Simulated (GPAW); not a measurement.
# As (R-3m) in GPAW: single point with LDA

Aim: the single point of As with LDA.

Program: GPAW 26.7.0. These are calculated values, not measurements. Logs are shortened: lines on timing, memory, paths and dates and some standing lists are left out, and cuts for length are marked. The log counts tension as positive stress, the text compression.

**1. The crystal as given**

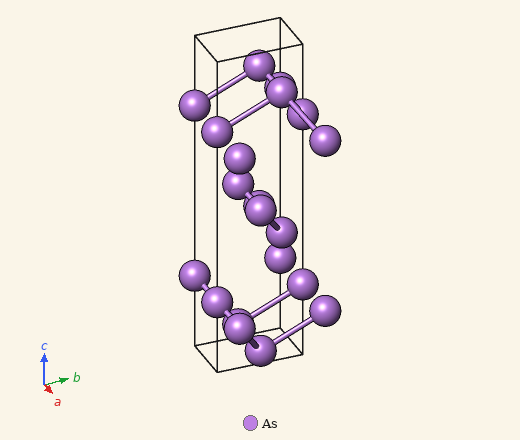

The structure, seen slightly off an axis (arsenic purple).

**2. Single point, LDA**

Input file run.py:

```python
from ase import Atoms
from ase.dft.bandgap import bandgap
from ase.io import write
from ase.units import GPa
from gpaw import GPAW, PW

atoms = Atoms(['As', 'As'],
              cell=[[1.8807968987, 1.0858785957, 3.5140619945],
                    [-1.8807968987, 1.0858785957, 3.5140619945],
                    [0.0, -2.1717571915, 3.5140619945]],
              scaled_positions=[[0.226, 0.226, 0.226],
                                [0.774, 0.774, 0.774]],
              pbc=True)

calc = GPAW(mode=PW(450),
            xc='LDA',
            kpts={'size': (7, 7, 7), 'gamma': True},
            occupations={'name': 'fermi-dirac', 'width': 0.05},
            nbands=13,
            maxiter=120,
            txt='gpaw.txt')
atoms.calc = calc
energy = atoms.get_potential_energy()
forces = atoms.get_forces()
stress = atoms.get_stress()
calc.write('gs.gpw')
write('result.traj', atoms)
print(f'Energy: {energy:.6f} eV')
print('Forces (eV/A):')
print(forces.round(4))
print('Stress (GPa):', (stress / GPa).round(3))
print('Fermi level:', round(calc.get_fermi_level(), 4), 'eV')
print(f'Gap: {bandgap(calc)[0]:.4f} eV, direct: {bandgap(calc, direct=True)[0]:.4f} eV')
```

Potentials or basis: the program's PAW data sets (release 1.2.1) made for this functional, pw.

Command:

```
$ OMP_NUM_THREADS=1 python run.py
```

gpaw.txt:

```text
__  _  _
 | _ |_)|_||  |
 |__||  | ||/\| - 26.7.0

Input parameters:
  mode=PW(ecut=450.00000000000006),
  kpts=MonkhorstPack(size=(7, 7, 7), gamma=True),
  maxiter=120,
  nbands=13,
  occupations=Occupations(name='fermi-dirac', width=0.05),
  xc=XC(name='LDA')

Diagonalizing LCAO Hamiltonian
Converting LCAO to pw mode

       As

       As

Atoms  # Å, Bohr magnetons
|   | symbol |         x |         y |        z |    initial magnetic moments |
|---|--------|-----------|-----------|----------|-----------------------------|
| 0 |     As | -0.000000 | -0.000000 | 2.382534 | ( 0.0000,  0.0000,  0.0000) |
| 1 |     As |  0.000000 | -0.000000 | 8.159652 | ( 0.0000,  0.0000,  0.0000) |

Unit cell  # Å
| periodic |         x |         y |        z |  lengths |    angles |
|----------|-----------|-----------|----------|----------|-----------|
|      yes |  1.880797 |  1.085879 | 3.514062 | 4.131000 | 54.167000 |
|      yes | -1.880797 |  1.085879 | 3.514062 | 4.131000 | 54.167000 |
|      yes |  0.000000 | -2.171757 | 3.514062 | 4.131000 | 54.167000 |

Number of symmetries: 12
Symmetry operations  # r_c * U_cc + t_c -> r_c
|    | kind |            matrix            |
|----|------|------------------------------|
|  0 |  E   |  1, 0, 0,  0, 1, 0,  0, 0, 1 |
|  1 |  σ   |  1, 0, 0,  0, 0, 1,  0, 1, 0 |
|  2 |  σ   |  0, 1, 0,  1, 0, 0,  0, 0, 1 |
|  3 |  C3  |  0, 1, 0,  0, 0, 1,  1, 0, 0 |
|  4 |  C3  |  0, 0, 1,  1, 0, 0,  0, 1, 0 |
|  5 |  σ   |  0, 0, 1,  0, 1, 0,  1, 0, 0 |
|  6 |  C2  |  0, 0,-1,  0,-1, 0, -1, 0, 0 |
|  7 |  S6  |  0, 0,-1, -1, 0, 0,  0,-1, 0 |
|  8 |  S6  |  0,-1, 0,  0, 0,-1, -1, 0, 0 |
|  9 |  C2  |  0,-1, 0, -1, 0, 0,  0, 0,-1 |
| 10 |  C2  | -1, 0, 0,  0, 0,-1,  0,-1, 0 |
| 11 |  i   | -1, 0, 0,  0,-1, 0,  0, 0,-1 |

BZ-sampling:
  Number of BZ points: 343
  Number of IBZ points: 44

  Monkhorst-Pack size: [7, 7, 7]
  Monkhorst-Pack shift: [0, 0, 0]

K-points  # in reciprocal-cell coordinates
|     |                                coordinates |     weight |
|-----|--------------------------------------------|------------|
|   0 | (  0.00000000,   0.00000000,   0.00000000) | 0.00291545 |
|   1 | (  0.14285714,   0.00000000,  -0.14285714) | 0.01749271 |
|   2 | (  0.14285714,   0.00000000,   0.00000000) | 0.01749271 |
|   3 | (  0.14285714,   0.14285714,  -0.14285714) | 0.01749271 |
|   4 | (  0.14285714,   0.14285714,   0.00000000) | 0.01749271 |
|   5 | (  0.14285714,   0.14285714,   0.14285714) | 0.00583090 |
|   6 | (  0.28571429,  -0.14285714,  -0.14285714) | 0.01749271 |
|   7 | (  0.28571429,   0.00000000,  -0.28571429) | 0.01749271 |
|   8 | (  0.28571429,   0.00000000,  -0.14285714) | 0.03498542 |
|   9 | (  0.28571429,   0.00000000,   0.00000000) | 0.01749271 |
| ... |                                            |            |
|  43 | (  0.42857143,   0.42857143,   0.42857143) | 0.00583090 |

Plane wave coefficients: 961
Cutoff: 450.00000000000006 eV

Spin-components: 1 (collinear spins)
Bands:           13
Projectors:      10
Spin-degeneracy: 2
Datatype:        complex128

Parallelization:
  kpt:    1
  domain: 1
  band:   1

Density:
  Valence electrons: 10.0
  Components: 1
  Grid points: [21 21 21]
  Charge: 0.0  # |e|

Potential:
  Grid points: [21 21 21]

species:
  As:
    name:    Arsenic
    Z:       33.0
    valence: 5
    core:    28
    charge:  0.0  # [|e|]
    compensation charges:
      type: gauss
      rc: 0.33  # [Å]
      lmax: 2
    cutoffs:
      filter: 1.87  # [Å]
      core: 2.96  # [Å]
    projectors
    | kind |    occ | energy [eV] | rcut [Å] |
    |------|--------|-------------|----------|
    |   4s |  2.000 |     -14.691 |    1.058 |
    |   4p |  3.000 |      -5.342 |    1.058 |
    |    s |        |      12.520 |    1.058 |
    |    p |        |      21.869 |    1.058 |
    |    d |        |       0.000 |    1.058 |

    Using partial waves for As as LCAO basis

Reference energy: -122839.815648  # eV

eigensolver:
  PPCG
  Converge bands: occupied
  niter=2

density mixing:
  MSR1-Mixer
  Pratt-step length: 0.05
  Maximum mixing coefficient: 0.75
  Old densities: 10
  SVD Regularization: 0.005
  Good broyden scale: 1.0
  Trust region scale: 1.0
  Backstep threshold: 4.0
  History deletion threshold: 6.0
  Fourier metric: weight=20.0, sigma=0.015

occupation numbers:
  Fermi-Dirac:
    width: 0.0500  # eV

poisson solver:
  ecut: 3600.0000000000005  # eV

xc functional:
  name: None

convergence criteria:
- Maximum [total energy] change in last 3 cyles: 0.0005 eV / valence electron
- Maximum integral of absolute [dens]ity change: 0.0001 electrons / valence electron
- Maximum integral of absolute [eigenst]ate change: 4e-08 eV^2 / valence electron
maximum number of iterations: 120

SCF iterations
|iter     | |      energy | eigst |  dens |
|---------|-|-------------|-------|-------|
|iter:   1| |  -10.816054 | -0.72 |       |
|iter:   2| |  -10.813594 | -3.01 | -1.17 |
|iter:   3| |  -10.782677 | -3.35 | -1.20 |
|iter:   4| |  -10.780631 | -4.28 | -1.79 |
|iter:   5| |  -10.780618c| -6.12 | -2.85 |
|iter:   6| |  -10.780619c| -7.66c| -3.46 |
|iter:   7| |  -10.780619c| -7.60c| -4.08c|

Converged in 7 steps
Energy contributions relative to reference atoms: (reference = -122839.815648)

Energy contributions:
  Kinetic:          18.689215
  Coulomb:         -18.224004
  Zero:             -0.014370
  External:          0.000000
  Xc:              -11.230224
  Entropy:          -0.002471
  Spinorbit:         0.000000
  ----------------------------
  Free energy:     -10.781854
  Extrapolated:    -10.780619

dipole moment: (-0.000000, 0.000000, -0.000025)  # |e|*Ang

Fermi level: 6.666
Eigenvalues  # (at kpt = [0.000, 0.000, 0.000])
| band index |      eig [eV] | occ [0-2] |
|------------|---------------|-----------|
|          0 |        -8.395 |     2.000 |
|          1 |         0.787 |     2.000 |
|          2 |         4.221 |     2.000 |
|          3 |         4.669 |     2.000 |
|          4 |         4.669 |     2.000 |
|          5 |         8.267 |     0.000 |
|          6 |         9.580 |     0.000 |
|          7 |         9.580 |     0.000 |
|          8 |        13.632 |     0.000 |
|          9 |        13.632 |     0.000 |
|         10 |        14.112 |     0.000 |
|         11 |        15.575 |     0.000 |
|         12 |        15.600 |     0.000 |

No gap
No difference between direct/indirect transitions

Forces  # eV/Ang
|       x |        y |        z |
|---------|----------|----------|
| 0.00000 | -0.00000 |  0.27789 |  # As   0
| 0.00000 |  0.00000 | -0.27789 |  # As   1

Stress tensor  # eV/Ang^3
|         x |         y |        z |
|-----------|-----------|----------|
|  0.005999 | -0.000000 | 0.000000 |
| -0.000000 |  0.005999 | 0.000000 |
|  0.000000 |  0.000000 | 0.011171 |

# Writing to gs.gpw (mode='')
```

Wall time 4.5 s (1 thread of AMD EPYC 9R45 (Zen 5), shared host); peak memory 0.14 GiB.

What came out:

| Item | Value |
| --- | --- |
| Free energy | -10.7819 eV |
| Pressure | -1.2 GPa |
| Largest force | 0.278 eV/Å |
| Band gap on the k mesh | none (metal or under the smearing width) |

Forces in eV/Å, atoms in the order of the input:
```
As   0.000  0.000  0.278
As   0.000  0.000 -0.278
```

Levels at points of the mesh, in eV from the Fermi level:
```csv
k point,band 2,band 3,band 4,band 5,band 6,band 7,band 8,band 9
"(0.00, 0.00, 0.00)",-5.88,-2.44,-2.00,-2.00,1.60,2.91,2.91,6.97
```

Caveat: the cutoff is short for stress and forces, so pressures can be off by a GPa or more.
